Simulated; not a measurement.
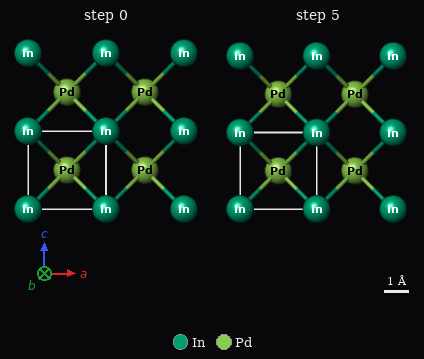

The structure of solid InPd (set up in Pm-3m) before (left) and after (right) a relaxation, at one scale.

The picture is a ball-and-stick view of the cell of the calculation, repeated 2 × 1 × 2 with one cell outlined, seen along the b axis.

The run lets cell and atoms move.

All numbers below come from Kohn-Sham DFT of a periodic cell, LDA, built-in PAW.

The input:
```yaml
crystal:
  lattice:
    - [3.27188478, 0.0, 0.0]
    - [0.0, 3.27188478, 0.0]
    - [0.0, 0.0, 3.27188478]
  atoms:
    - { symbol: In, position: [0.0, 0.0, 0.0] }
    - { symbol: Pd, position: [0.5, 0.5, 0.5] }
hamiltonian:
  xc: lda
  pseudopotentials: { kind: paw }
kpoints:
  mp_grid: { grid: [8, 8, 8] }
scf:
  occupations: { method: fermi_dirac, width: 0.05 }
output:
  forces: true
  stress: true
  eigenvalues: true
relax:
  f_tol: 0.01
  max_steps: 40
  cell: { stress_tol: 0.05 }
```

Run as
```bash
dft run input.yaml --threads 2 --pin off --max-ram 5632MiB --backend cpu --events-out ev --progress --plain --runs-dir out
```

> Summarise the run.

No atom moves by more than 0.005 Å relative to the cell. The volume changes by −5.2 %, with a = b = c 3.272 → 3.214 Å (−1.8 %). Some distances before and after: In–Pd 2.834 → 2.783 Å. The space group stays Pm-3m (No. 221). The energy falls by 42.4 meV per cell of the calculation in 3 accepted moves (5 points after the start). All forces vanish by symmetry, so only the cell relaxes. Pressure: −7.06 GPa at the start and 0.01 GPa at the end. The line search rejected the trial step at point 1 of the run, counted from 0. At 1 point the geometry stayed and the basis and grid were re-selected for the new cell (energy shift of 0.5 meV per cell of the calculation at most each time). At step 1 the optimiser overshot: the energy rose above the start, and later steps came back.

Time and hardware: a run of the LDA cell relaxation behind this (2 atoms in its input) needed 4.1 s (wall time) on 2 threads of Arm Neoverse V2, with a peak memory of 0.31 GiB. The host was shared, and the program was a development build.
